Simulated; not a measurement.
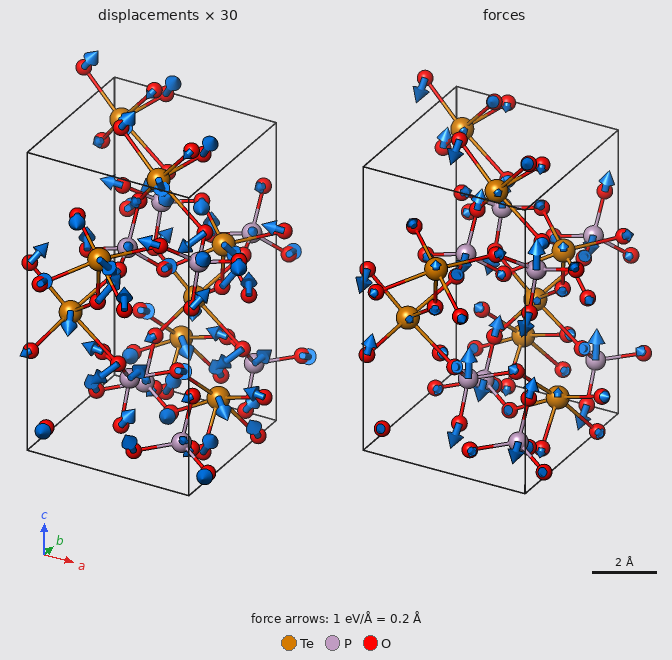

Left: crystalline Te2P2O9 (set up in Cc) in its unrelaxed database cell, with blue arrows for the displacements applied to it (without the part that the change of the cell carries along). Right: the displaced structure with the computed forces. Besides, the cell is strained by +6.7 % along b, +0.1 % roughly along a, −4.8 % along c (volume +1.6 %). A ball-and-stick model of the conventional cell (2 times the calculation's cell), seen slightly off an axis. Lengths and directions refer to the drawn axes.

Level of theory: DFT PBE, scalar-relativistic, plane waves, PAW. Settings: plane-wave cutoff 420 eV; k-point mesh 6 × 6 × 4; occupations gaussian; smearing width 0.02 eV; no spin polarisation.

How do the forces relate to the distortion?

Answer. Atoms are displaced by up to 0.04 Å (root mean square over those that move 0.03 Å) relative to the cell. No relaxation follows. The energy rises by 80.8 meV per atom. The pressure goes from 4.6 to 4.0 GPa. The principal stresses (compression positive) are 20.4 GPa roughly along c, 0.2 GPa roughly along a, −8.8 GPa along b. The largest forces, 5.2 eV/Å, act on 2 P atoms of the calculation's cell. The forces have little in common with the displacements (cosine −0.29). Some distances before and after: O–P 1.540 → 1.458 to 1.619 Å, O–P 1.558 → 1.477 to 1.635 Å, O–Te 2.229 → 2.152 Å, O–Te 1.914 → 1.870 to 1.952 Å. The space group stays Cc (No. 9).

Cost: of two timed runs behind this (PBE single point; inputs of 26 atoms), the shorter took 2 min of wall time and the longer 2.8 min, on 4 threads of Arm Neoverse N1. Launch command: `dft run input.yaml --threads 4 --pin off --max-ram 7168MiB --backend cpu --events-out ev --progress --plain --runs-dir out`. The hosts were shared with other jobs. The program was a development build.
